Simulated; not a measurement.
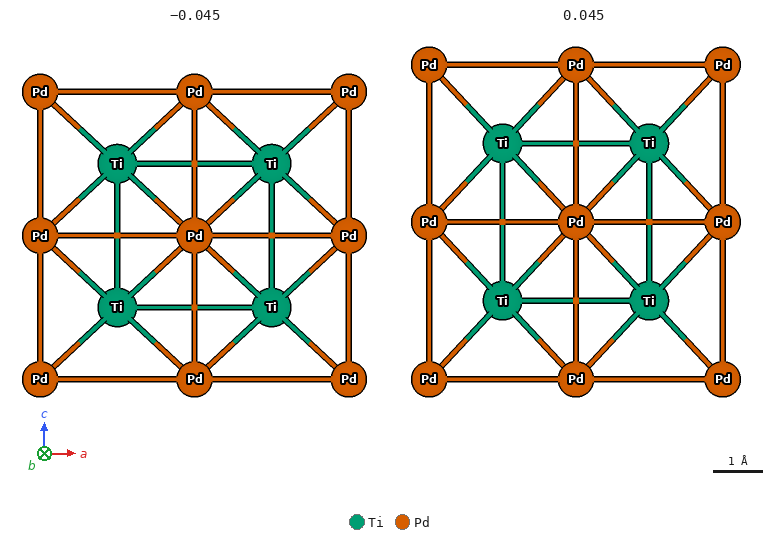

Crystalline TiPd (set up in Pm-3m), under uniaxial strain along c (a, b relaxed, atoms fixed by symmetry), with energies (extrapolated to zero smearing) counted from the relaxed crystal, which is the row at zero. The picture shows the first and the last member. The picture is a ball-and-stick view of the cell of the calculation, repeated 2 × 1 × 2 with one cell outlined, seen along the b axis.

Computed with an electronic-structure code: DFT PBEsol, scalar-relativistic, plane waves, PAW. (plane-wave cutoff 420 eV; k-point mesh 16 × 16 × 16; occupations gaussian; smearing width 0.1 eV; no spin polarisation; force threshold 0.008 eV/Å)

```
strain  energy (meV/atom)  a (Å)  c (Å)
−0.045              −8.50  3.211  2.991
 −0.03              −4.71  3.186  3.038
−0.015              −1.41  3.161  3.085
   0.0               0.00  3.132  3.132
 0.015              −0.85  3.106  3.179
  0.03                  ?      ?      ?
 0.045              −5.98  3.054  3.273
```

One row is withheld. What does the calculation give there?

Answer. A parabola through three neighbouring rows (0.0, 0.015, 0.045) gives, with Lagrange weights, (−0.3333)(0.00) + (1.0000)(−0.85) + (0.3333)(−5.98) = −2.84 meV/atom. The calculation gives −2.86 meV/atom (a = 3.079 Å, c = 3.226 Å). The estimate is 0.02 meV/atom too high. Both neighbours of the unstrained cell lie lower, so it is unstable to this strain at this level. From the first member to the last: Ti–Ti 2.991 → 3.273 Å, Pd–Pd 2.991 → 3.273 Å, Ti–Ti 3.211 → 3.054 Å.

The whole series:

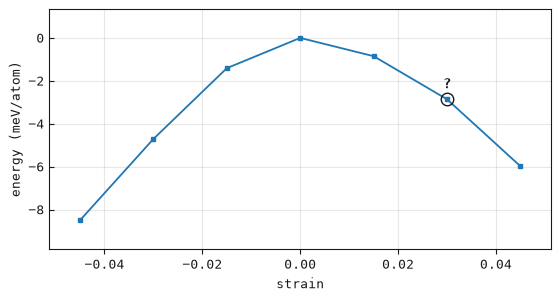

Whether another phase lies lower wasn't checked.

Wall times with 2 atoms in the input, where recorded: PBEsol single point, 1.5 s on one thread of AMD EPYC 9R45 (Zen 5); PBEsol cell relaxation (6 runs), 56 to 70 s each on one thread of Arm Neoverse V1. Launch command: `dft run input.yaml --threads 1 --pin off --max-ram 2560MiB --backend cpu --events-out ev --progress --plain --runs-dir out`. Each time covers all that its run computed. The hosts were shared, so the times are rough. The program was a development build.
